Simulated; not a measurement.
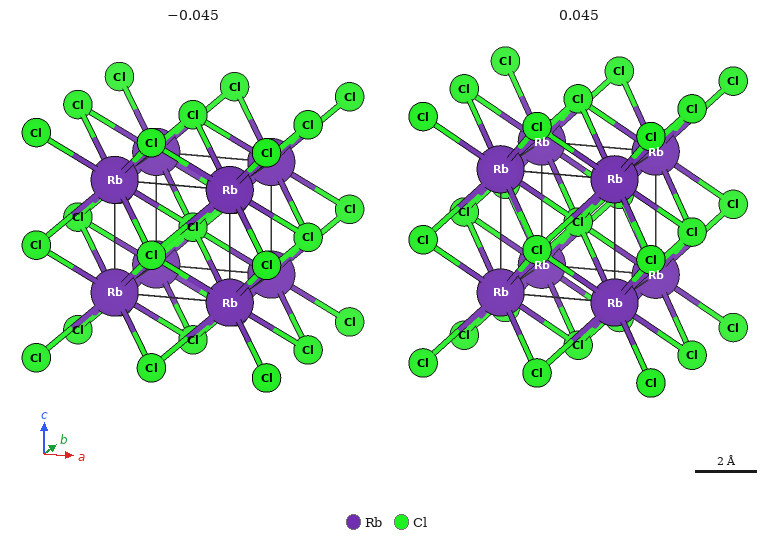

A crystal of RbCl (set up in Pm-3m), under uniaxial strain along c (a, b relaxed, atoms fixed by symmetry), with energies (extrapolated to zero smearing) counted from the relaxed crystal, which is the row at zero. The picture shows the first and the last member. A ball-and-stick model of the cell of the calculation, seen slightly off an axis.

Computed with an electronic-structure code: DFT PBE, scalar-relativistic, plane waves, PAW. (plane-wave cutoff 420 eV; k-point mesh 6 × 6 × 6; occupations gaussian; smearing width 0.02 eV; no spin polarisation; force threshold 0.008 eV/Å)

| strain | energy (meV/atom) | a (Å) | c (Å) | band gap (eV) |
| --- | --- | --- | --- | --- |
| −0.045 | 8.47 | 4.025 | 3.819 | 4.73 |
| −0.03 | 3.75 | 4.017 | 3.879 | 4.75 |
| −0.015 | 0.97 | 4.013 | 3.939 | 4.74 |
| 0.0 | 0.00 | 3.998 | 3.998 | 4.77 |
| 0.015 | 0.74 | 3.996 | 4.058 | 4.69 |
| 0.03 | ? | ? | ? | ? |
| 0.045 | 7.06 | 3.984 | 4.178 | 4.53 |

Question: Estimate the missing row from the others, and compare with the calculation.

Answer: A parabola through three neighbouring rows (0.0, 0.015, 0.045) gives, with Lagrange weights, (−0.3333)(0.00) + (1.0000)(0.74) + (0.3333)(7.06) = 3.09 meV/atom. The calculation gives 3.12 meV/atom (a = 3.989 Å, c = 4.118 Å). The estimate is 0.03 meV/atom too low. For the gap a parabola through the rows 0.0, 0.015, 0.045 gives 4.61 eV, and the calculation 4.61 eV (semilocal gaps, lower than measured ones as a rule). From the first member to the last: Cl–Rb 3.427 → 3.507 Å.

The whole series:

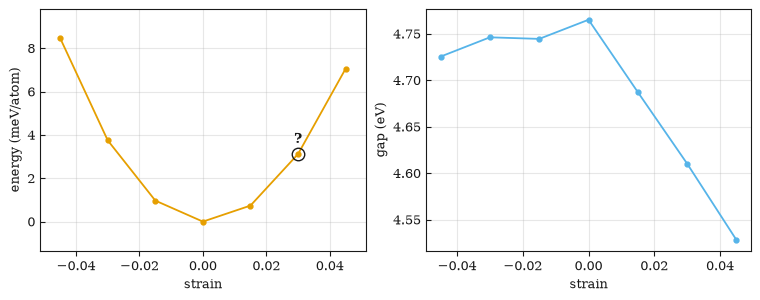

Wall times with 2 atoms in the input, where recorded: PBE single point, 1 s; PBE cell relaxation (6 runs), 4 to 7.1 s each. They ran on one thread (processor not recorded). The times give a sense of scale, and aren't a controlled comparison. The program was a development build.
